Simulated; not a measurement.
GeO2

The calculation's input:

```
crystal:
  lattice:
    - [4.3052809478, 0.0, 0.0]
    - [0.0, 4.3052809478, 0.0]
    - [0.0, 0.0, 2.8016162709]
  atoms:
    - { symbol: Ge, position: [0.5, 0.5, 0.5] }
    - { symbol: Ge, position: [0.0, 0.0, 0.0] }
    - { symbol: O, position: [0.807, 0.193, 0.5] }
    - { symbol: O, position: [0.693, 0.693, 0.0] }
    - { symbol: O, position: [0.193, 0.807, 0.5] }
    - { symbol: O, position: [0.307, 0.307, 0.0] }
hamiltonian:
  xc: pbe
  pseudopotentials: { kind: paw }
kpoints:
  mp_grid: { grid: [6, 6, 9] }
scf:
  occupations: { method: fermi_dirac, width: 0.05 }
output:
  forces: true
  stress: true
  eigenvalues: true
  write_density: true
  write_potential: true
  elf: true
  volumetric_format: npy
```

Command:

```sh
dft run input.yaml --threads 2 --pin off --max-ram 5120MiB --backend cpu --events-out ev --progress --plain --runs-dir out
```

Below, planes, directions and counts refer to the conventional cell (a = 4.31 Å, b = 4.31 Å, c = 2.80 Å, α = 90.00°, β = 90.00°, γ = 90.00°).

Space group P4₂/mnm; not relaxed (largest force 0.7 eV/Å); computed pressure about 35 GPa in this cell.

All numbers below come from an electronic-structure code Kohn-Sham DFT of a periodic cell, PBE, built-in PAW.

In a PAW calculation such maps are meaningful between the atoms, not at the nuclei.

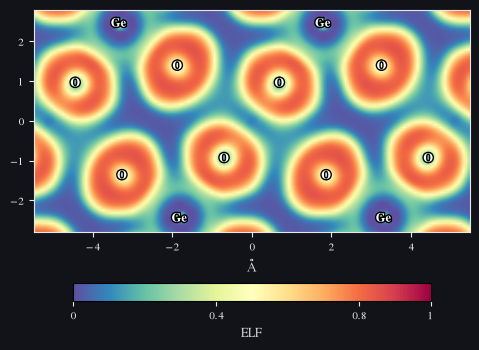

Figure 1. ELF on the (111) plane of the conventional cell.

**Read the bonding off the picture.**

- The section cuts through Ge and O sites.
- Ge–O (1.83 Å): the ELF peaks at about 0.80 in the valence shell of O, 0.6 Å from its nucleus, and is about 0.50 at the midpoint.
- Ge–O (1.87 Å): the ELF peaks at about 0.85 in the valence shell of O, 0.6 Å from its nucleus, and is about 0.45 at the midpoint.
- The ELF also peaks beside O, away from the bonds: lone-pair regions.

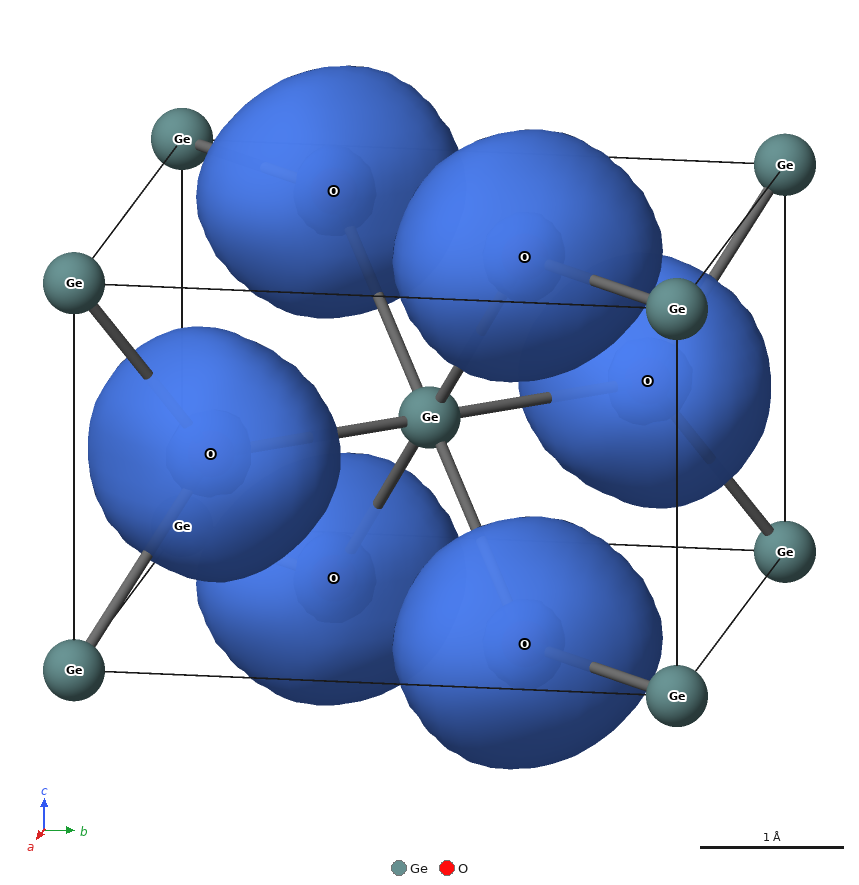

Figure 2. Isosurface of the electron localisation function at 0.6 (blue), seen slightly off an axis. Only the valence region is drawn (cores and ρ < 0.01 e/Å³ removed). Sticks mark near contacts.

**Describe the localisation domains.**

The surface consists of four regions wrapped around O (the valence shell of each), counted in one cell of 6 atoms. Any copies at cell faces, edges or corners count once.

**Metal or insulator at this level of theory?**

It is gapped, with a Kohn–Sham gap of 2.9 eV on the k-point mesh, an upper bound to the gap of this method.

The PBE single point behind this (6 atoms in its input) took 5.4 s of wall time on 2 threads of Arm Neoverse N1, with a peak memory of 0.35 GiB. The host was shared, so the time is rough. The program was a development build.
